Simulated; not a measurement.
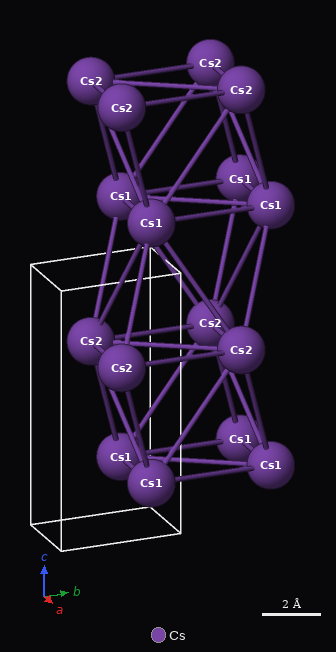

Reference structure: a symmetric starting cell of Cs. The picture is a ball-and-stick view of the cell of the calculation, repeated 2 × 2 × 2 with one cell outlined, seen slightly off an axis.

Computed with an electronic-structure code, DFT PBEsol, scalar-relativistic, plane waves, PAW. (plane-wave cutoff 420 eV; k-point mesh 9 × 9 × 6; occupations gaussian; smearing width 0.1 eV; no spin polarisation)

Now this is done to it. The cell is strained by +2.8 % along c and +4.3 % across it (volume +11.7 %), the atoms keeping their fractional coordinates. No relaxation follows. The starting cell wasn't computed here and needn't be at equilibrium, so the pressure needn't be due to the change alone.

Input
```yaml
crystal:
  lattice:
    - [5.8029297241, 0.0, 0.0]
    - [-2.9014648621, 5.0254845576, 0.0]
    - [0.0, 0.0, 9.5131797162]
  atoms:
    - { symbol: Cs, position: [0.33333333, 0.66666667, 0.25] }
    - { symbol: Cs, position: [0.66666667, 0.33333333, 0.75] }
basis:
  ecutwfc: 420
kpoints:
  mp_grid: { grid: [9, 9, 6] }
hamiltonian:
  xc: pbesol
scf:
  occupations: { method: gaussian, width: 0.1 }
output:
  forces: true
  stress: true
  eigenvalues: true
  populations: true
```

Launched with:
```bash
dft run input.yaml --threads 1 --pin off --max-ram 1331MiB --backend cpu --events-out ev --progress --plain --runs-dir out
```

Q: What is the effect?

A: The pressure is −0.3 GPa (not all of it need come from the change, since the unchanged cell can be under pressure at this level too). All forces vanish by symmetry. Some distances before and after: Cs–Cs 5.566 → 5.803 Å, Cs–Cs 5.635 → 5.818 Å. The space group stays P6_3/mmc (No. 194).

Drawn alike, the variant:

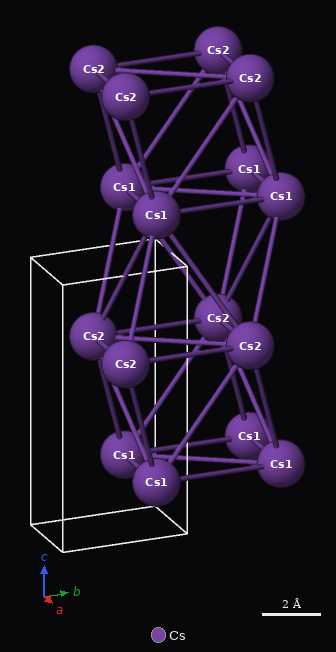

The PBEsol single point behind this (2 atoms in its input) took 23 s of wall time on one thread (processor not recorded). The program was a development build.
